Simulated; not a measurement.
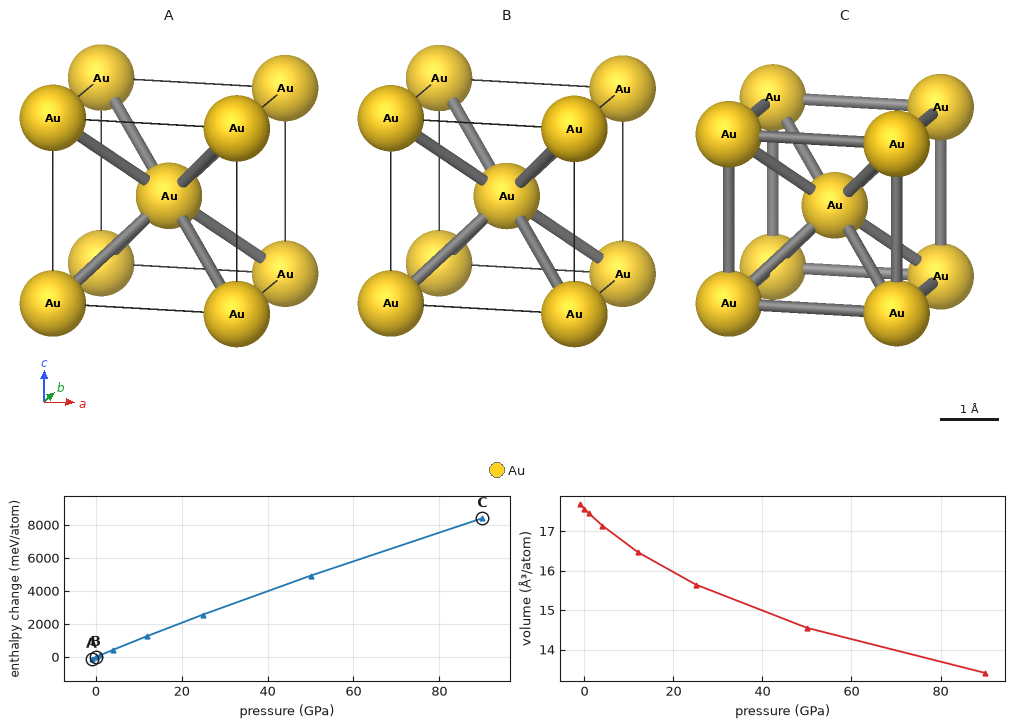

Members of a series of calculations on a crystal of Au (set up in Im-3m), marked on the first curve. The picture is a ball-and-stick view of the conventional cell (2 times the calculation's cell), seen slightly off an axis. Lengths and directions refer to the drawn axes.

Computed with DFT r2SCAN, scalar-relativistic, plane waves, PAW. (plane-wave cutoff 500 eV; occupations gaussian; smearing width 0.1 eV; no spin polarisation) The k-mesh is chosen for each cell (18×18×18, 20×20×20).

### How does the crystal respond to pressure?

The structure is relaxed at several pressures. A (pressure −1.0 GPa): enthalpy change −110 meV/atom, volume 17.69 Å³ per atom. B (pressure 0.0 GPa): enthalpy change 0.0 meV/atom, volume 17.57 Å³ per atom. C (pressure 90.0 GPa): enthalpy change 8404 meV/atom, volume 13.41 Å³ per atom. The rest compares A with C. The drawn cell changes as follows: a = b = c 3.283 → 2.993 Å (−8.8 %); the volume changes by −24.2 %. Among the bonded contacts that change: Au–Au 3.283 → 2.993 Å, Au–Au 2.843 → 2.592 Å.

Run times: 8 of the runs behind this needed 11 to 40 s of wall time each (median 12 s), on one thread of Arm Neoverse V1 or Intel Xeon 6975P-C (Granite Rapids). Of these: r2SCAN cell relaxation, 40 s. The hosts were shared with other jobs. The program was a development build.
